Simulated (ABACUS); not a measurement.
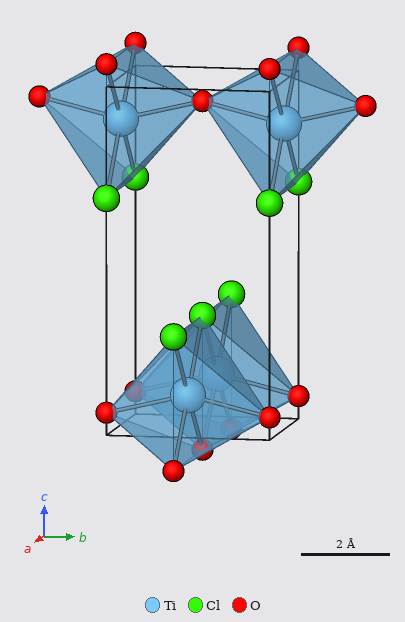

*The structure as given in the input (polyhedral view of the cell of the calculation, seen slightly off an axis; polyhedra are completed across the faces of the cell). An atom can appear more than once, as a periodic image.*

TiClO: band-structure run (part 1 of 2)

System: TiClO (Pmmn, 6 atoms in the cell).
Method: Kohn-Sham DFT of a periodic cell, PBEsol, PseudoDojo NC SR 0.5 PBE stringent, no spin polarisation (ABACUS 3.10.1).

The structure derives from an entry of the Crystallography Open Database.

**Input**
```
INPUT_PARAMETERS
suffix              TiClO
calculation         scf
basis_type          pw
pseudo_dir          ./
symmetry            1
dft_functional      pbesol
ecutwfc             92
pseudo_rcut         7
nspin               1
nbands              36
ks_solver           dav
smearing_method     fd
smearing_sigma      0.00367493
scf_thr             1e-08
scf_nmax            100
mixing_type         broyden
mixing_beta         0.7
cal_force           1
cal_stress          1
out_chg             1
kpar                4
```

**File STRU**
```
ATOMIC_SPECIES
Ti 47.8670 Ti.upf
Cl 35.4500 Cl.upf
O 15.9990 O.upf

LATTICE_CONSTANT
1.8897261246

LATTICE_VECTORS
3.3800000000 0.0000000000 0.0000000000
0.0000000000 3.7900000000 0.0000000000
0.0000000000 0.0000000000 8.0300000000

ATOMIC_POSITIONS
Direct

Ti
0.0
2
0.5000000000 0.0000000000 0.8780000000 1 1 1
0.0000000000 0.5000000000 0.1220000000 1 1 1

Cl
0.0
2
0.0000000000 0.0000000000 0.6800000000 1 1 1
0.5000000000 0.5000000000 0.3200000000 1 1 1

O
0.0
2
0.0000000000 0.0000000000 0.0650000000 1 1 1
0.5000000000 0.5000000000 0.9350000000 1 1 1
```

**File KPT**
```
K_POINTS
0
Gamma
6 6 3 0 0 0
```

Hardware: 4 threads of Intel Xeon @ 2.50GHz (Skylake/Cascade Lake), 32 GiB of memory available, shared host.

Run as:
```bash
OMP_NUM_THREADS=1 mpirun -np 4 abacus > log
```

**What the program printed**
```
ABACUS v3.10.1

               Atomic-orbital Based Ab-initio Computation at UStc

 ------------------------------------------------------------------------------------

 READING GENERAL INFORMATION
                           global_out_dir = OUT.TiClO/
                           global_in_card = INPUT
                               pseudo_dir = ./
                              orbital_dir =
                                    DSIZE = 4
                                    GSIZE = 1

 READING UNITCELL INFORMATION
                                    ntype = 3
                  lattice constant (Bohr) = 1.88973
              lattice constant (Angstrom) = 1

 READING ATOM TYPE 1
                               atom label = Ti
                      L=0, number of zeta = 1
                      L=1, number of zeta = 1
                      L=2, number of zeta = 1
             number of atom for this type = 2

 READING ATOM TYPE 2
                               atom label = Cl
                      L=0, number of zeta = 1
                      L=1, number of zeta = 1
                      L=2, number of zeta = 1
             number of atom for this type = 2

 READING ATOM TYPE 3
                               atom label = O
                      L=0, number of zeta = 1
                      L=1, number of zeta = 1
                      L=2, number of zeta = 1
             number of atom for this type = 2

                        TOTAL ATOM NUMBER = 6
DIRECT COORDINATES
    atom                   x                   y                   z     mag                  vx                  vy                  vz
taud_Ti1            0.5000000000        0.0000000000        0.8780000000  0.0000        0.0000000000        0.0000000000        0.0000000000
taud_Ti2            0.0000000000        0.5000000000        0.1220000000  0.0000        0.0000000000        0.0000000000        0.0000000000
taud_Cl1            0.0000000000        0.0000000000        0.6800000000  0.0000        0.0000000000        0.0000000000        0.0000000000
taud_Cl2            0.5000000000        0.5000000000        0.3200000000  0.0000        0.0000000000        0.0000000000        0.0000000000
taud_O1            0.0000000000        0.0000000000        0.0650000000  0.0000        0.0000000000        0.0000000000        0.0000000000
taud_O2            0.5000000000        0.5000000000        0.9350000000  0.0000        0.0000000000        0.0000000000        0.0000000000

                          Volume (Bohr^3) = 694.174
                             Volume (A^3) = 102.866

 Lattice vectors: (Cartesian coordinate: in unit of a_0)
                +3.38                  +0                  +0
                   +0               +3.79                  +0
                   +0                  +0               +8.03
 Reciprocal vectors: (Cartesian coordinate: in unit of 2 pi/a_0)
            +0.295858                  -0                  +0
                   -0           +0.263852                  -0
                   +0                  -0           +0.124533
 The esolver type has been set to : ksdft_pw

                PAO radial cut off (Bohr) = 7

 Read in pseudopotential file is Ti.upf
                     pseudopotential type = NC
          exchange-correlation functional = PBE
                 nonlocal core correction = 1
                        valence electrons = 12
                                     lmax = 2
                           number of zeta = 4
                     number of projectors = 6
                           L of projector = 0
                           L of projector = 0
                           L of projector = 1
                           L of projector = 1
                           L of projector = 2
                           L of projector = 2
 XC functional updated to : pbesol
          exchange-correlation functional = PBESOL
                PAO radial cut off (Bohr) = 7

 Read in pseudopotential file is Cl.upf
                     pseudopotential type = NC
          exchange-correlation functional = PBE
                 nonlocal core correction = 1
                        valence electrons = 7
                                     lmax = 2
                           number of zeta = 2
                     number of projectors = 6
                           L of projector = 0
                           L of projector = 0
                           L of projector = 1
                           L of projector = 1
                           L of projector = 2
                           L of projector = 2
 XC functional updated to : pbesol
          exchange-correlation functional = PBESOL
                PAO radial cut off (Bohr) = 7

 Read in pseudopotential file is O.upf
                     pseudopotential type = NC
          exchange-correlation functional = PBE
                 nonlocal core correction = 1
                        valence electrons = 6
                                     lmax = 2
                           number of zeta = 2
                     number of projectors = 5
                           L of projector = 0
                           L of projector = 0
                           L of projector = 1
                           L of projector = 1
                           L of projector = 2
 XC functional updated to : pbesol
          exchange-correlation functional = PBESOL
     initial pseudo atomic orbital number = 36

 SETUP THE ELECTRONS NUMBER
            electron number of element Ti = 12
      total electron number of element Ti = 24
            electron number of element Cl = 7
      total electron number of element Cl = 14
             electron number of element O = 6
       total electron number of element O = 12
            AUTOSET number of electrons:  = 50
                           occupied bands = 25
                                   NBANDS = 36
                                   NLOCAL = 54

%%%%%%%%%%%%%%%%%%%%%%%%%%%%%%%%%%%%%%%%%%%%%%%%%%%%%%%%%%%%%%%%%%%%%%%%%%%%%%%%%%%%%%%%%%%%%%%%%%%%%%%%%%
 Warning: the number of valence electrons in pseudopotential > 4 for Ti: [Ar] 3d2 4s2
 Pseudopotentials with additional electrons can yield (more) accurate outcomes, but may be less efficient.
 If you're confident that your chosen pseudopotential is appropriate, you can safely ignore this warning.
%%%%%%%%%%%%%%%%%%%%%%%%%%%%%%%%%%%%%%%%%%%%%%%%%%%%%%%%%%%%%%%%%%%%%%%%%%%%%%%%%%%%%%%%%%%%%%%%%%%%%%%%%%

 SETUP THE PLANE WAVE BASIS
 energy cutoff for charge/potential (unit:Ry) = 368
            fft grid for charge/potential = [ 40, 45, 96 ]
                        fft grid division = [ 1, 1, 1 ]
        big fft grid for charge/potential = [ 40, 45, 96 ]
                                     nbxx = 172800
                                     nrxx = 172800

 SETUP PLANE WAVES FOR CHARGE/POTENTIAL
                    number of plane waves = 82805
                         number of sticks = 1337

 PARALLEL PW FOR CHARGE/POTENTIAL
     PROC   COLUMNS(POT)             PW
        1           1337          82805
 --------------- sum -------------------
        1           1337          82805
                            number of |g| = 11293
                                  max |g| = 33.2872
                                  min |g| = 0

----------- Double Check Mixing Parameters Begin ------------
mixing_type: broyden
mixing_beta: 0.7
mixing_gg0: 1
mixing_gg0_min: 0.1
mixing_ndim: 8
----------- Double Check Mixing Parameters End ------------

 LATTICE VECTORS: (CARTESIAN COORDINATE: IN UNIT OF A0)
                +3.38                  +0                  +0
                   +0               +3.79                  +0
                   +0                  +0               +8.03
                       right hand lattice = 1
                                   NORM_A = 3.38
                                   NORM_B = 3.79
                                   NORM_C = 8.03
                           ALPHA (DEGREE) = 90
                           BETA  (DEGREE) = 90
                           GAMMA (DEGREE) = 90

 The lattice vectors have been changed (STRU_SIMPLE.cif)

(for optimal symmetric configuration:)
                             BRAVAIS TYPE = 8
                     BRAVAIS LATTICE NAME = 08. Orthorhombic P(simple)
                                    ibrav = 8
                                    IBRAV = 8
                                  BRAVAIS = SIMPLE ORTHORHOMBIC CELL
                       LATTICE CONSTANT A = 3.38
                                B/A RATIO = 1.1213
                                C/A RATIO = 2.37574
Original cell was already a primitive cell.
                        ROTATION MATRICES = 8
              PURE POINT GROUP OPERATIONS = 4
                   SPACE GROUP OPERATIONS = 8
                                       C2 = 1
                                       C3 = 0
                                       C4 = 0
                                       C6 = 0
                                       S1 = 2
                                       S3 = 0
                                       S4 = 0
                                       S6 = 0
                              POINT GROUP = C_2v
                                       C2 = 3
                                       C3 = 0
                                       C4 = 0
                                       C6 = 0
                                       S1 = 3
                                       S3 = 0
                                       S4 = 0
                                       S6 = 0
               POINT GROUP IN SPACE GROUP = D_2h

 SETUP K-POINTS
                                    nspin = 1
                   Input type of k points = Monkhorst-Pack(Gamma)
                                   nkstot = 108
                       right hand lattice = 1
(for reciprocal lattice: )
                             BRAVAIS TYPE = 8
                     BRAVAIS LATTICE NAME = 08. Orthorhombic P(simple)
                                    ibrav = 8
                       right hand lattice = 1
(for k-lattice: )
                             BRAVAIS TYPE = 8
                     BRAVAIS LATTICE NAME = 08. Orthorhombic P(simple)
                                    ibrav = 8
                       right hand lattice = 1
                        ROTATION MATRICES = 8
                               nkstot_ibz = 32
K-POINTS REDUCTION ACCORDING TO SYMMETRY
     IBZ    DIRECT_X    DIRECT_Y    DIRECT_Z  WEIGHT  ibz2bz
       1  0.00000000  0.00000000  0.00000000  0.0093       0
       2  0.16666667  0.00000000  0.00000000  0.0185       1
       3  0.33333333  0.00000000  0.00000000  0.0185       2
       4  0.50000000  0.00000000  0.00000000  0.0093       3
       5  0.00000000  0.16666667  0.00000000  0.0185       6
       6  0.16666667  0.16666667  0.00000000  0.0370       7
       7  0.33333333  0.16666667  0.00000000  0.0370       8
       8  0.50000000  0.16666667  0.00000000  0.0185       9
       9  0.00000000  0.33333333  0.00000000  0.0185      12
      10  0.16666667  0.33333333  0.00000000  0.0370      13
      11  0.33333333  0.33333333  0.00000000  0.0370      14
      12  0.50000000  0.33333333  0.00000000  0.0185      15
      13  0.00000000  0.50000000  0.00000000  0.0093      18
      14  0.16666667  0.50000000  0.00000000  0.0185      19
      15  0.33333333  0.50000000  0.00000000  0.0185      20
      16  0.50000000  0.50000000  0.00000000  0.0093      21
      17  0.00000000  0.00000000  0.33333333  0.0185      36
      18  0.16666667  0.00000000  0.33333333  0.0370      37
      19  0.33333333  0.00000000  0.33333333  0.0370      38
      20  0.50000000  0.00000000  0.33333333  0.0185      39
      21  0.00000000  0.16666667  0.33333333  0.0370      42
      22  0.16666667  0.16666667  0.33333333  0.0741      43
      23  0.33333333  0.16666667  0.33333333  0.0741      44
      24  0.50000000  0.16666667  0.33333333  0.0370      45
      25  0.00000000  0.33333333  0.33333333  0.0370      48
      26  0.16666667  0.33333333  0.33333333  0.0741      49
      27  0.33333333  0.33333333  0.33333333  0.0741      50
      28  0.50000000  0.33333333  0.33333333  0.0370      51
      29  0.00000000  0.50000000  0.33333333  0.0185      54
      30  0.16666667  0.50000000  0.33333333  0.0370      55
[... 2 further k points ...]

                               nkstot now = 32
[... K-POINTS DIRECT COORDINATES: 32 rows ...]

           k-point number in this process = 8
       minimum distributed K point number = 8
[... stars of the k points ...]

[... K-POINTS CARTESIAN COORDINATES: 8 rows ...]

[... K-POINTS DIRECT COORDINATES: 8 rows ...]

 SETUP PLANE WAVES FOR WAVE FUNCTIONS
     energy cutoff for wavefunc (unit:Ry) = 92
              fft grid for wave functions = [ 40, 45, 96 ]
                    number of plane waves = 12107
                         number of sticks = 379

 PARALLEL PW FOR WAVE FUNCTIONS
     PROC   COLUMNS(POT)             PW
        1            379          12107
 --------------- sum -------------------
        1            379          12107

 SETUP NONLOCAL PSEUDOPOTENTIALS IN PLANE WAVE BASIS
 Ti non-local projectors:
 projector 1 L=0
 projector 2 L=0
 projector 3 L=1
 projector 4 L=1
 projector 5 L=2
 projector 6 L=2
 Cl non-local projectors:
 projector 1 L=0
 projector 2 L=0
 projector 3 L=1
 projector 4 L=1
 projector 5 L=2
 projector 6 L=2
 O non-local projectors:
 projector 1 L=0
 projector 2 L=0
 projector 3 L=1
 projector 4 L=1
 projector 5 L=2
      TOTAL NUMBER OF NONLOCAL PROJECTORS = 98

 Init Non-Local PseudoPotential table :
 Init Non-Local-Pseudopotential done.

                                     npwx = 10373

 Make real space PAO into reciprocal space.
       max mesh points in Pseudopotential = 701
     dq(describe PAO in reciprocal space) = 0.01
                                    max q = 1155

 number of pseudo atomic orbitals for Ti is 4
WARNING: norm of atomic wavefunction # 3 of atomic type Ti is 0.999499, renormalized
WARNING: norm of atomic wavefunction # 4 of atomic type Ti is 0.990412, renormalized

 number of pseudo atomic orbitals for Cl is 2
WARNING: norm of atomic wavefunction # 2 of atomic type Cl is 0.999905, renormalized

 number of pseudo atomic orbitals for O is 2
WARNING: norm of atomic wavefunction # 2 of atomic type O is 0.999977, renormalized

 -------------------------------------------
 SELF-CONSISTENT
 -------------------------------------------
                                 init_chg = atomic

 PW ALGORITHM --------------- ION=   1  ELEC=   1--------------------------------

 Density error is 1.25602725902
                          Error Threshold = 0.01
----------------------------------------------------------
     Energy           Rydberg                 eV
----------------------------------------------------------
 E_KohnSham     -368.6053591895      -5015.1331983142
 E_Harris       -364.9183852265      -4964.9693440397
 E_Fermi        0.6226695542         8.4718539081
----------------------------------------------------------

 PW ALGORITHM --------------- ION=   1  ELEC=   2--------------------------------

 Density error is 4.79850969307
                          Error Threshold = 0.00251205451804
----------------------------------------------------------
     Energy           Rydberg                 eV
----------------------------------------------------------
 E_KohnSham     -368.2586515757      -5010.4159992257
 E_Harris       -364.1985947195      -4955.1760917779
 E_Fermi        0.5029425588         6.8428845657
----------------------------------------------------------

 PW ALGORITHM --------------- ION=   1  ELEC=   3--------------------------------

 Density error is 0.130940594993
                          Error Threshold = 0.00251205451804
----------------------------------------------------------
     Energy           Rydberg                 eV
----------------------------------------------------------
 E_KohnSham     -369.2026280085      -5023.2594574895
 E_Harris       -370.8245088011      -5045.3262777467
 E_Fermi        0.6341517768         8.6280775619
----------------------------------------------------------

 PW ALGORITHM --------------- ION=   1  ELEC=   4--------------------------------

 Density error is 0.0315395567705
                          Error Threshold = 0.000261881189987
----------------------------------------------------------
     Energy           Rydberg                 eV
```
